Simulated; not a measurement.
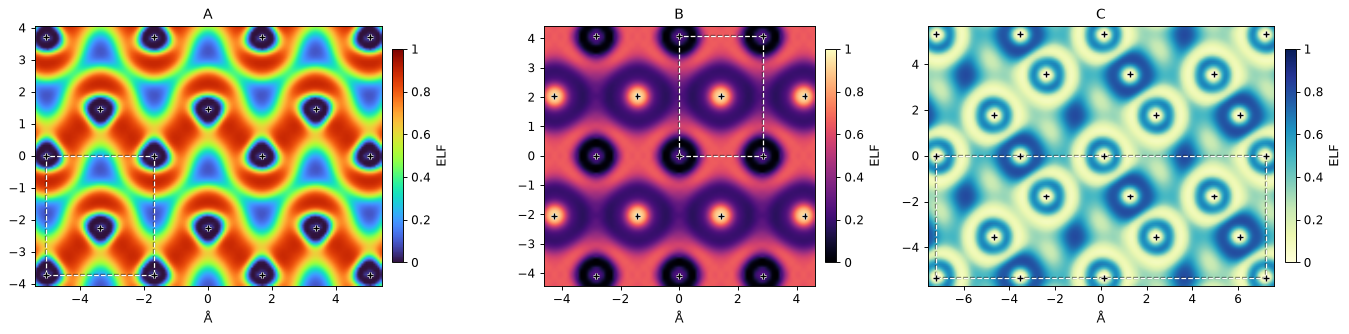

The electron localisation function of 3 systems, each on a plane through atoms (crosses mark nuclei in the plane).

Method: DFT PBEsol, scalar-relativistic, plane waves, PAW.

System 1: Al$_{2}$Cu, the (001) plane of the conventional cell. Space group Pmm2; a cell that goes back to a database of computed crystals (as listed there, or changed since), not necessarily the ambient phase; not relaxed (largest force 1.0 eV/Å); computed without spin polarisation.

```xyz
9
Lattice="0.0000 0.0000 -2.8464 0.0000 -4.0842 0.0000 -12.1025 0.0000 0.0000" Properties=species:S:1:pos:R:3 pbc="T T T"
Al  -11.0817    0.0000   -1.4232
Al   -6.9976    0.0000   -1.4232
Al   -2.9133    0.0000   -1.4232
Al   -0.8713   -2.0421   -1.4232
Al   -9.0396   -2.0421   -1.4232
Al   -4.9554   -2.0421   -1.4232
Cu   -9.0396    0.0000    0.0000
Cu   -4.9554    0.0000    0.0000
Cu   -0.8713    0.0000    0.0000
```

System 2: P, the (010) plane of the conventional cell. Space group Imma; a cell that goes back to a database of computed crystals (as listed there, or changed since), not necessarily the ambient phase; not relaxed (largest force 0.4 eV/Å).

```yaml
crystal:
  lattice:
    - [3.38302, 0.00000, 0.00000]
    - [0.00000, 5.03033, 0.00000]
    - [0.00000, 0.00000, 3.71789]
  atoms:
    - { symbol: P, position: [0.00000, 0.75000, 0.05331] }
    - { symbol: P, position: [0.50000, 0.25000, 0.55331] }
    - { symbol: P, position: [0.00000, 0.25000, 0.94669] }
    - { symbol: P, position: [0.50000, 0.75000, 0.44669] }
```

System 3: Ti$_{2}$C, the (110) plane of the conventional cell. Space group R-3m; a cell that goes back to a database of computed crystals (as listed there, or changed since), not necessarily the ambient phase; computed pressure about −5 GPa in this cell; computed without spin polarisation.

```cif
data_structure
_symmetry_space_group_name_H-M 'P 1'
_symmetry_Int_Tables_number 1
_cell_length_a 3.0814
_cell_length_b 3.0814
_cell_length_c 14.4413
_cell_angle_alpha 90.000
_cell_angle_beta 90.000
_cell_angle_gamma 120.000
_cell_volume 118.75
loop_
_atom_site_label
_atom_site_type_symbol
_atom_site_fract_x
_atom_site_fract_y
_atom_site_fract_z
_atom_site_occupancy
Ti1 Ti 0.00000 0.00000 0.24550 1
Ti2 Ti 0.66667 0.33333 0.57883 1
Ti3 Ti 0.33333 0.66667 0.91216 1
Ti4 Ti 0.66667 0.33333 0.08784 1
Ti5 Ti 0.33333 0.66667 0.42117 1
Ti6 Ti 0.00000 0.00000 0.75450 1
C1 C 0.33333 0.66667 0.16667 1
C2 C 0.00000 0.00000 0.50000 1
C3 C 0.66667 0.33333 0.83333 1
```

Q: Match each panel to its system.

A: Panel A is system 2, P: the plane holds P. P–P (2.24 Å): the ELF peaks at about 0.90 between the atoms. Panel B is system 1, Al$_{2}$Cu: the plane holds Al and Cu. Cu–Cu (2.85 Å): the ELF is about 0.25 at the midpoint (no localised pair shows between them). Panel C is system 3, Ti$_{2}$C: the plane holds Ti and C. Ti–C (2.11 Å): the ELF peaks at about 0.80 in the valence shell of C, 0.7 Å from its nucleus, and is about 0.25 at the midpoint.

Timing: 3 timed runs behind this (PBEsol single point; inputs of 2 to 9 atoms) took 14 to 52 s of wall time each, on 1 to 2 threads of Intel Xeon Platinum 8488C (Sapphire Rapids) or Intel Xeon at 2.7 GHz. Launch command of the longest: `dft run input.yaml --threads 2 --pin off --max-ram 5120MiB --backend cpu --events-out ev --progress --plain --runs-dir out`. The hosts were shared, so the times are rough. The program was a development build.
